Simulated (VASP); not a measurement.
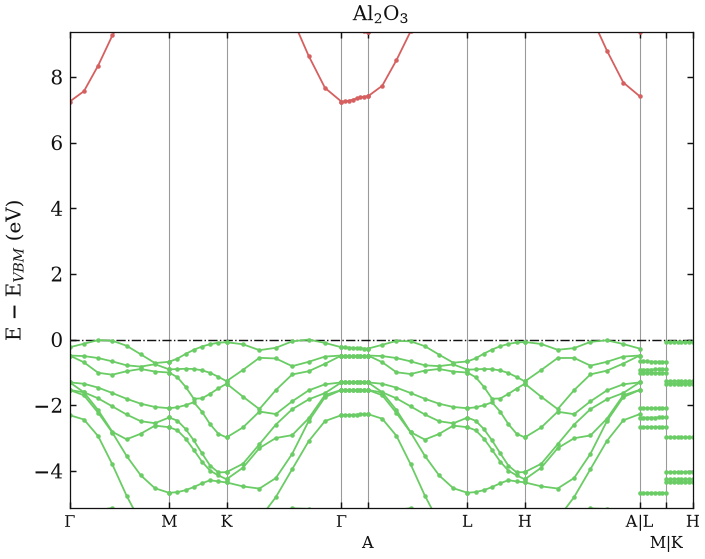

Band structure. Energies are counted from the top of the valence band.

**Which Bravais lattice do the labels of the path belong to?**

A hexagonal (primitive) lattice: the path Γ–M–K–Γ–A–L–H–A|L–M|K–H runs through the special points of its Brillouin zone.

The material is Al$_{2}$O$_{3}$, space group P-6m2 (No. 187), 5 atoms in the cell; a = 2.884 Å, c = 9.337 Å (hexagonal axes).

Method: PBE0, VASP PAW PBE potentials, release 64 (Al, O), no spin polarisation, no spin-orbit coupling, 6×6×2 k mesh, 520 eV cutoff (VASP).

**Is there a gap? Give its size, its kind and where the band edges lie.**

The material is gapped. The gap along this path is 7.25 eV and indirect, from the valence-band top between K and Γ to the conduction-band bottom at Γ; the smallest direct gap is 7.49 eV, at Γ. At H the top valence band lies only 0.07 eV lower.

**What are the direct gaps at Γ and A?**

The direct gaps are 7.49 eV at Γ and 7.69 eV at A.

The PAW data sets were made with another functional. The k mesh is thin for exact exchange. The cell is at −5 GPa in this functional. The usual form of Al2O3 is corundum.

Time and hardware: the PBE0 band structure behind this (5 atoms in its input) needed 13 min (wall time) on 4 MPI ranks of Intel Xeon Platinum 8488C (Sapphire Rapids). Command: `mpirun -np 4 vasp_std > vasp.out`. The host was shared with other jobs.
